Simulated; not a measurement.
**Run report: LiZn8O8, geometry relaxation (part 1 of 3)**

LiZn8O8 (defect cell, 17 atoms in the cell), computed with DFT PBEsol, scalar-relativistic, plane waves, PAW, PAW set soft_1, spin-polarised.

The structure derives from an entry of the Crystallography Open Database. It belongs to a series of runs on one base structure; here: start relaxed.

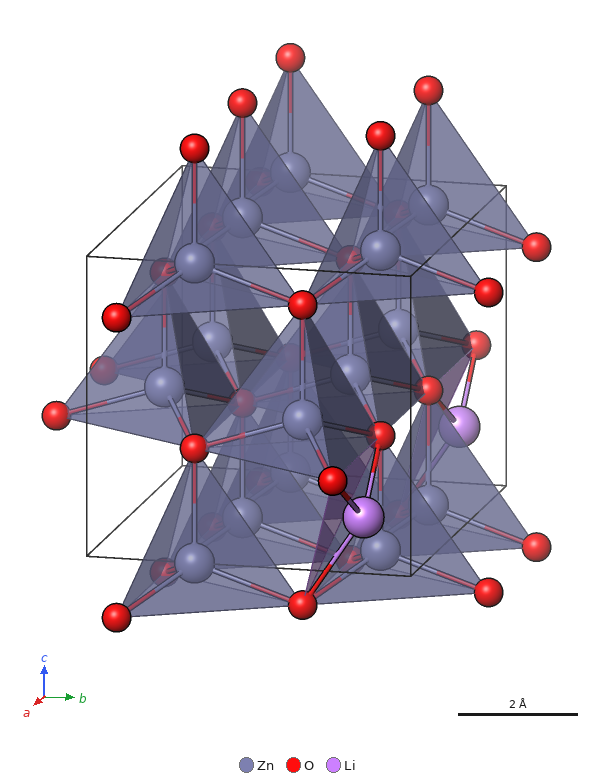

The structure as given in the input (polyhedral view of the cell of the calculation, seen slightly off an axis; polyhedra are completed across the faces of the cell). An atom can appear more than once, as a periodic image.

Key numbers

| quantity | value |
| --- | --- |
| outcome | converged |
| electrons treated | 147 |
| free energy | −30939.8587 eV |
| Fermi energy | 10.304 eV |
| net moment of the cell | 0.00 μB |
| integrated absolute moment | 0.00 μB |
| final volume | 190.92 Å³ |
| largest force (length of the vector) at the end | 0.068 eV/Å |
| hardware | 2 threads of Arm Neoverse V2, 24 GiB of memory available, shared host |
| wall time | 1.9 min (CPU time 3.8 min) |
| peak memory | 0.64 GiB |

Notes

Warnings of the run: the PAW datasets were made with another functional; starting moments were lost or changed. The k-point mesh may be coarse for a cell of this size, so the results may not be converged.

Input
```yaml
crystal:
  lattice:
    - [-3.2533, -5.634881, 0.0]
    - [4.87995, -2.81744, 0.0]
    - [0.0, 0.0, 5.2073]
  atoms:
    - { symbol: Zn, position: [0.5, 0.3333333, 0.0] }
    - { symbol: Zn, position: [0.5, 0.6666667, 0.5] }
    - { symbol: O, position: [0.5, 0.3333333, 0.382] }
    - { symbol: O, position: [0.5, 0.6666667, 0.882] }
    - { symbol: Zn, position: [0.25, 0.8333333, 0.0] }
    - { symbol: Zn, position: [0.25, 0.1666667, 0.5] }
    - { symbol: O, position: [0.25, 0.8333333, 0.382] }
    - { symbol: O, position: [0.25, 0.1666667, 0.882] }
    - { symbol: Zn, position: [0.0, 0.3333333, 0.0] }
    - { symbol: Zn, position: [0.0, 0.6666667, 0.5] }
    - { symbol: O, position: [0.0, 0.3333333, 0.382] }
    - { symbol: O, position: [0.0, 0.6666667, 0.882] }
    - { symbol: Zn, position: [0.75, 0.8333333, 0.0] }
    - { symbol: Zn, position: [0.75, 0.1666667, 0.5] }
    - { symbol: O, position: [0.75, 0.8333333, 0.382] }
    - { symbol: O, position: [0.75, 0.1666667, 0.882] }
    - { symbol: Li, position: [0.0010576, 0.8549113, 0.1873323], spin: 1.0 }
magnetization:
  spin_polarized: true
basis:
  ecutwfc: 420.0
kpoints:
  mp_grid: { grid: [2, 2, 2] }
hamiltonian:
  xc: pbesol
  pseudopotentials: { kind: paw, paw: { folder: soft_1 } }
scf:
  occupations: { method: fermi_dirac, width: 0.02 }
  lower_state_search: "off"
relax:
  f_tol: 0.08
  max_steps: 25
  adjacent_minimum: "off"
output:
  write_density: true
  write_potential: true
  elf: true
  volumetric_format: npy
```

Run as:
```bash
dft run input.yaml --threads 2 --pin off --max-ram 5120MiB --backend cpu --events-out ev --progress --plain --runs-dir out
```

What the program printed
```
Warning: [file] the record states the generating functional pbe (its physics header spells it `PBE`), which answers neither for hamiltonian.xc's functional nor for the pbesol family's — results may be inconsistent (PPs are generated against a specific XC)
Warning: [file] the record states the generating functional pbe (its physics header spells it `PBE`), which answers neither for hamiltonian.xc's functional nor for the pbesol family's — results may be inconsistent (PPs are generated against a specific XC)
Warning: [file] the record states the generating functional pbe (its physics header spells it `PBE`), which answers neither for hamiltonian.xc's functional nor for the pbesol family's — results may be inconsistent (PPs are generated against a specific XC)
Engine: dft, aarch64-unknown-linux-gnu
Pseudopotentials: kind: paw
Pseudopotential: Zn, paw, valence charge 12, recommended cutoff 420 eV (normal), [file]
Pseudopotential: O, paw, valence charge 6, recommended cutoff 420 eV (normal), [file]
Pseudopotential: Li, paw, valence charge 3, recommended cutoff 420 eV (normal), [file]
Functional definition: PBEsol
  exchange = pbesol_x
  correlation = pbesol_c
Crystal: 17 atoms, lattice volume = 190.920 Å³
Basis set: ecut = 420 eV, 3727 PW (Γ), exchange–correlation on 90×80×72 points (8 copies of the dense FFT grid, shifted against one another)
Bands: 91, of which v1, the nominal top of the filled ones, is band 74 counted from 1 (73 counted from 0)
Symmetry: 1 space group operations
Space group: P1 (ITA 1), of the structure as read, at distance tolerance 5.8e-5 Å
Magnetic group: BNS 1.1 (UNI 1), of the structure as read, at distance tolerance 5.8e-5 Å
k-points: 8
Non-local potential: Zn, projectors of the file, l = 0: 2, l = 1: 2, l = 2: 3, l = 3: 1
Non-local potential: O, projectors of the file, l = 0: 2, l = 1: 2, l = 2: 1
Non-local potential: Li, projectors of the file, l = 0: 3, l = 1: 2, l = 2: 1
PAW form: soft (Blöchl's): semilocal exchange-correlation on the pseudo side does not see the compensation charge
PAW frozen core: Zn, regenerated for the run's functional, and the local potential with it (the file was generated under x = pbe(κ = 0.804, μ = 0.2195149727645171), c = pbe(β = 0.06672455060314922))
PAW frozen core: O, regenerated for the run's functional, and the local potential with it (the file was generated under x = pbe(κ = 0.804, μ = 0.2195149727645171), c = pbe(β = 0.06672455060314922))
PAW one-centre angular grid: Zn, 590 points (default); XC on 64 Gauss nodes
PAW one-centre angular grid: O, 110 points (default); XC on 64 Gauss nodes
PAW one-centre angular grid: Li, 110 points (default); XC on 64 Gauss nodes
Initial density: superposition of atomic densities (chi_scale 0.1, normalization cell, long waves kept (reshape's long-wave potential 0.10 eV rms))
Starting moments: Σ|m| = 1 μB on 1 of 17 sites
Initial wavefunctions: pseudopotential atomic-orbital guess
Functional: x = pbesol(κ = 0.804, μ = 0.12345679012345678), c = pbesol(β = 0.046)
SCF iter   1: F=—  HF=-30941.501971 eV  |F-HF|=—  |Δ(HF+E_count)|=         —  Δρ=6.83e-2 (↑6.40e-2 ↓6.83e-2)  dr2=1.52e1  dr2_m=2.00e0  M=0.208 μB ∫|m|=0.226 μB  β_m=0.30  ethr=3.10e-3  ⟨swp⟩=6.3  Hψ=6591  notcnv=0  defer=28
preconditioner: auto → Kerker (q_TF=auto, 2.612 Å⁻¹)  [metal: Δε(μ)=0.036 eV  Ē_g=13.938 eV  σ=0.020 eV  W_gap=0.42  n_scr=60 (ndim 8)  ℏωp=32.4 eV  f_vac=0.000  D(μ)=4.08/eV (n_scr^D=28)]
spin=Collinear: Kerker preconditioning applied to the charge; magnetization (m = ρ↑ − ρ↓) channel mixes plain (no charge-response kernel on spin).
SCF iter   2: F=—  HF=-30938.700457 eV  |F-HF|=—  |Δ(HF+E_count)|=    2.80e0  Δρ=3.93e-2 (↑3.53e-2 ↓3.93e-2)  dr2=5.24e0  dr2_m=9.92e-1  M=0.173 μB ∫|m|=0.192 μB  β_m=0.30  ethr=3.10e-3  ⟨swp⟩=2.0  Hψ=2820  notcnv=0  defer=172
preconditioner: auto → Resta (q_TF=auto, 2.612 Å⁻¹)  ε∞=6.8  [insulator: Δε(μ)=0.062 eV  Ē_g=13.385 eV  σ=0.020 eV  W_gap=0.53  n_scr=60 (ndim 8)  ℏωp=32.4 eV  f_vac=0.000  D(μ)=4.88/eV (n_scr^D=28)  ε∞_Penn≈6.8]
spin=Collinear: Resta preconditioning applied to the charge; magnetization (m = ρ↑ − ρ↓) channel mixes plain (no charge-response kernel on spin).
SCF iter   3: F=—  HF=-30937.718879 eV  |F-HF|=—  |Δ(HF+E_count)|=   9.82e-1  Δρ=2.03e-2 (↑1.73e-2 ↓2.03e-2)  dr2=1.08e0  dr2_m=4.97e-1  M=0.147 μB ∫|m|=0.167 μB  β_m=0.30  ethr=3.10e-3  ⟨swp⟩=2.4  Hψ=2400  notcnv=0  defer=174
SCF iter   4: F=—  HF=-30937.568769 eV  |F-HF|=—  |Δ(HF+E_count)|=   1.50e-1  Δρ=1.25e-2 (↑1.25e-2 ↓1.25e-2)  dr2=5.59e-2  dr2_m=2.49e-1  M=0.113 μB ∫|m|=0.130 μB  β_m=0.30  ethr=7.35e-4  ⟨swp⟩=2.8  Hψ=2850  notcnv=0  defer=180
SCF iter   5: F=—  HF=-30937.612712 eV  |F-HF|=—  |Δ(HF+E_count)|=   4.39e-2  Δρ=9.44e-3 (↑9.36e-3 ↓9.44e-3)  dr2=6.03e-2  dr2_m=1.24e-1  M=0.101 μB ∫|m|=0.115 μB  β_m=0.30  ethr=3.80e-5  ⟨swp⟩=2.1  Hψ=2576  notcnv=0  defer=180
SCF iter   6: F=—  HF=-30937.632947 eV  |F-HF|=—  |Δ(HF+E_count)|=   2.02e-2  Δρ=6.27e-3 (↑5.89e-3 ↓6.27e-3)  dr2=8.67e-3  dr2_m=6.20e-2  M=0.091 μB ∫|m|=0.103 μB  β_m=0.30  ethr=3.80e-5  ⟨swp⟩=3.0  Hψ=2645  notcnv=0  defer=180
SCF iter   7: F=—  HF=-30937.645970 eV  |F-HF|=—  |Δ(HF+E_count)|=   1.30e-2  Δρ=4.28e-3 (↑4.21e-3 ↓4.28e-3)  dr2=9.70e-4  dr2_m=3.10e-2  M=0.079 μB ∫|m|=0.090 μB  β_m=0.30  ethr=5.90e-6  ⟨swp⟩=2.1  Hψ=2587  notcnv=0  defer=180
Mixer restart at iter 7: flushing history
spin-set hold released at iteration 7 (site moments contracting): the magnetisation degrees of freedom join the quasi-Newton model from the next iteration; the mixer history was flushed
SCF iter   8: F=—  HF=-30937.654308 eV  |F-HF|=—  |Δ(HF+E_count)|=   8.34e-3  Δρ=3.05e-3 (↑2.99e-3 ↓3.05e-3)  dr2=6.88e-4  dr2_m=1.56e-2  M=0.071 μB ∫|m|=0.080 μB  β_m=0.65  ethr=6.60e-7  ⟨swp⟩=2.0  Hψ=2359  notcnv=0  defer=180
SCF iter   9: F=—  HF=-30937.663808 eV  |F-HF|=—  |Δ(HF+E_count)|=   9.50e-3  Δρ=1.81e-4 (↑1.35e-4 ↓1.81e-4)  dr2=6.77e-5  dr2_m=2.20e-5  M=0.039 μB ∫|m|=0.043 μB  β_m=0.62  ethr=4.68e-7  ⟨swp⟩=2.0  Hψ=2544  notcnv=0  defer=180
SCF iter  10: F=—  HF=-30937.663743 eV  |F-HF|=—  |Δ(HF+E_count)|=   6.56e-5  Δρ=1.92e-4 (↑1.92e-4 ↓1.44e-4)  dr2=1.11e-4  dr2_m=1.51e-5  M=0.032 μB ∫|m|=0.035 μB  β_m=0.66  ethr=4.61e-8  ⟨swp⟩=10.4  Hψ=13414  notcnv=0
iter 11 did not close the SCF: its close was put off for a magnetic moment that had not settled (scf_convergence_deferred on its scf_iter line)
SCF iter  11: F=-30937.663758 eV  HF=-30937.663751 eV  |F-HF|=6.88e-6  |Δ(HF+E_count)|=   8.21e-6  Δρ=8.27e-5 (↑8.27e-5 ↓7.77e-5)  dr2=1.62e-5  dr2_m=8.12e-6  M=0.023 μB ∫|m|=0.026 μB  β_m=0.83  ethr=4.61e-8  ⟨swp⟩=7.5  Hψ=10910  notcnv=0
iter 12 did not close the SCF: its close was put off for a magnetic moment that had not settled (scf_convergence_deferred on its scf_iter line)
SCF iter  12: F=-30937.663774 eV  HF=-30937.663773 eV  |F-HF|=1.34e-6  |Δ(HF+E_count)|=   2.21e-5  Δρ=6.26e-5 (↑6.26e-5 ↓3.20e-5)  dr2=4.58e-6  dr2_m=2.98e-6  M=0.014 μB ∫|m|=0.015 μB  β_m=0.91  ethr=1.10e-8  ⟨swp⟩=7.3  Hψ=10688  notcnv=0
iter 13 did not close the SCF: its close was put off for a magnetic moment that had not settled (scf_convergence_deferred on its scf_iter line)
SCF iter  13: F=-30937.663780 eV  HF=-30937.663781 eV  |F-HF|=5.99e-7  |Δ(HF+E_count)|=   7.76e-6  Δρ=3.73e-5 (↑1.83e-5 ↓3.73e-5)  dr2=1.83e-6  dr2_m=8.91e-7  M=0.007 μB ∫|m|=0.008 μB  β_m=0.89  ethr=3.12e-9  ⟨swp⟩=7.2  Hψ=10656  notcnv=0
SCF iter  14: F=-30937.663783 eV  HF=-30937.663783 eV  |F-HF|=1.03e-8  |Δ(HF+E_count)|=   1.98e-6  Δρ=1.10e-5 (↑1.10e-5 ↓1.04e-5)  dr2=1.76e-7  dr2_m=1.24e-7  M=0.002 μB ∫|m|=0.003 μB  ethr=1.24e-9  ⟨swp⟩=7.0  Hψ=10034  notcnv=0
WARN: the starting moments were not kept: the SCF closed with an absolute magnetisation of 2.6e-3 μB, where they sum to 1 μB in size (1 site). That is at most 0.1 of that sum. Measured as dr2_m measures the in/out step, that magnetisation stands 3.9e-7 eV from none, at or under the dr2_threshold of 1.0e-4 eV: it is no larger than a step whose dr2_m would equal this threshold. The system may hold no moment; this SCF shows only that its start led to no more than that. To try another start: raise the starting moments (crystal.atoms[].spin, magnetization.per_species, magnetization.initial_magnetization, or on a non-collinear deck that types none of these the spinor_matrix: blocks that start its atoms; where the total moment is fixed, keep their sum and leave initial_magnetization as it is; typed ones take the place of any that the run laid by itself, positive ones on a crystal's lanthanoids without a Hubbard term where scf.initial_density.shell_occupations: [] is typed) or, if the notice of its spin-set hold's release reads "site moments contracting" or "site moments show no strong build", lengthen the hold (scf.mixing.spin_hold: { on: { confirm: 4 } }). Each may lead to a state that holds a moment. A second SCF, from the converged charge density, with the starting moments and any scf.initial_density.shell_occupations laid on it anew, would have followed, and was not run: the deck does not ask for one (magnetization.retry_lost_moments is false, the default). To let it run, set magnetization.retry_lost_moments: true and run the deck again, where that key's refused combinations let it; where memory then withholds it, that run's warning says so.
SCF 1 converged in 14 iterations: F = -30937.663783 eV  dr2 = 1.76e-7
  greatest PAW one-centre occupation: 1.001 electrons in one spin orbital (limit 2), on the Li atom at site 16 (counted from 0), in its partial waves of l = 0
relax step   1: F+E_penalty+E_count = -30937.66378277 eV  Δ(F+E_penalty+E_count) = +0.000e0 eV  max|allowed force component| = 3.027e0 eV/Å  Δτ_max = 0.0000 Å  (14 SCF iters, dr2 threshold 1.00e-4 eV, accepted)
Initial density: handed on by an earlier stage of this run
[...]
Starting moments: Σ|m| = 1 μB on 1 of 17 sites; this step starts from the density that it was given
Initial wavefunctions: those handed on with the density
preconditioner: auto → Kerker (q_TF=auto, 2.612 Å⁻¹)  [metal: Δε(μ)=0.013 eV  Ē_g=12.853 eV  σ=0.020 eV  W_gap=0.16  n_scr=60 (ndim 8)  ℏωp=32.4 eV  f_vac=0.018  D(μ)=6.87/eV (n_scr^D=56)]
spin=Collinear: Kerker preconditioning applied to the charge; magnetization (m = ρ↑ − ρ↓) channel mixes plain (no charge-response kernel on spin).
the starting moments were not kept: the SCF closed with an absolute magnetisation of 7.7e-5 μB, where they sum to 1 μB in size (1 site). That is at most 0.1 of that sum. Measured as dr2_m measures the in/out step, that magnetisation stands 4.8e-10 eV from none, at or under the dr2_threshold of 1.0e-4 eV: it is no larger than a step whose dr2_m would equal this threshold.
```
